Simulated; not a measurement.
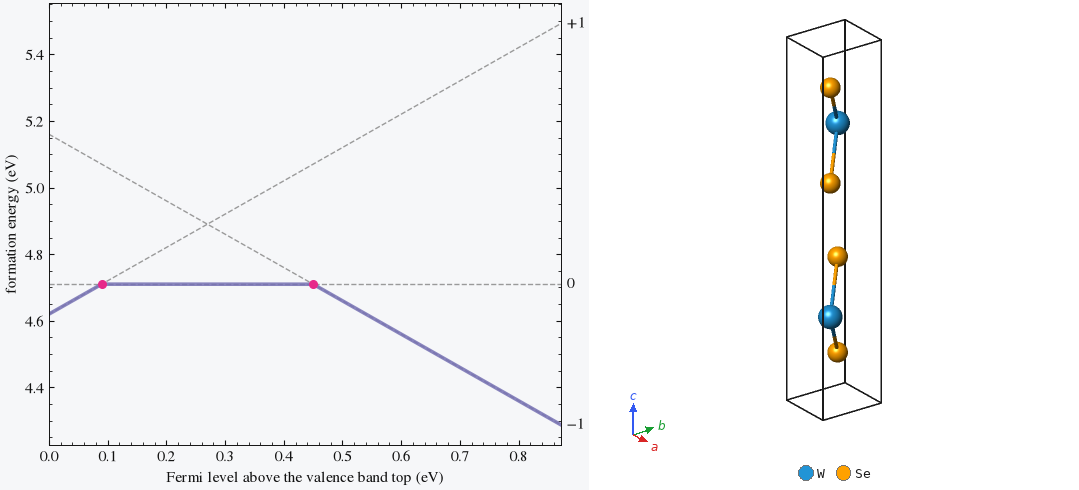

Method: charge states of a point defect in a periodic supercell, each relaxed, energies over the elements' standard states with the Fermi level at the host's valence band top, point-charge and potential alignment terms added, no band filling term, levels over that top; plane waves with PAW datasets; energies extrapolated to zero smearing. Level: PBE with D3(BJ), allowed.

host atoms in supercell 42; wave cutoff 420 eV; k mesh 2×2×2; occupations Gaussian; smearing width 0.01 eV; k shift (0, 0, 0) (mesh steps); start displacement 0 Å; defect kind substitution; removed element W; added element Cu; defect place (0.6667, 0.3333, 0.25) (fraction of the host cell vector); host gap 0.872 eV; static dielectric xx yy zz (15.76, 15.76, 8.22).

Cell as given: a = 3.279 Å, b = 3.279 Å, c = 12.793 Å, α = 90.00°, β = 90.00°, γ = 120.00°; 6 atoms.

Figure. Formation energy of each charge state against the Fermi level for substitution (removed W, added Cu) in WSe₂. The thick line follows the lowest charge state; the axis spans the host's computed gap. The cell is drawn beside the plot.

The stable charge changes at 0.09 eV (+1/0) and 0.45 eV (0/−1) above the valence band top. Of the charges run, the lowest is +1 at the valence band top, 0 at mid-gap and −1 at the conduction band bottom, 0.87 eV higher. With the Fermi level at mid-gap the formation energy is 4.7 eV against the elements' standard states.

Keep in mind: a crossing between the sampled k points may be missed; the gap is small or closes, and spin-orbit coupling could change it; charged cell in a neutralising background; coarse k mesh; narrow smearing for a metal; small supercell; structure snapped to symmetry; symmetry that the supercell leaves at the site kept.

Wall time of the runs with 42 atoms in the input: PBE+D3(BJ) single point, 11 s; PBE+D3(BJ) relaxation (3 runs), 2.7 to 4.1 min each. They ran on 4 threads of Intel Xeon 6975P-C (Granite Rapids). Launch command: `dft run input.yaml --threads 4 --pin off --max-ram 10240MiB --backend cpu --events-out ev --progress --plain --runs-dir out`. This isn't a like-for-like benchmark. The machines were shared with other jobs. The program was a development build.
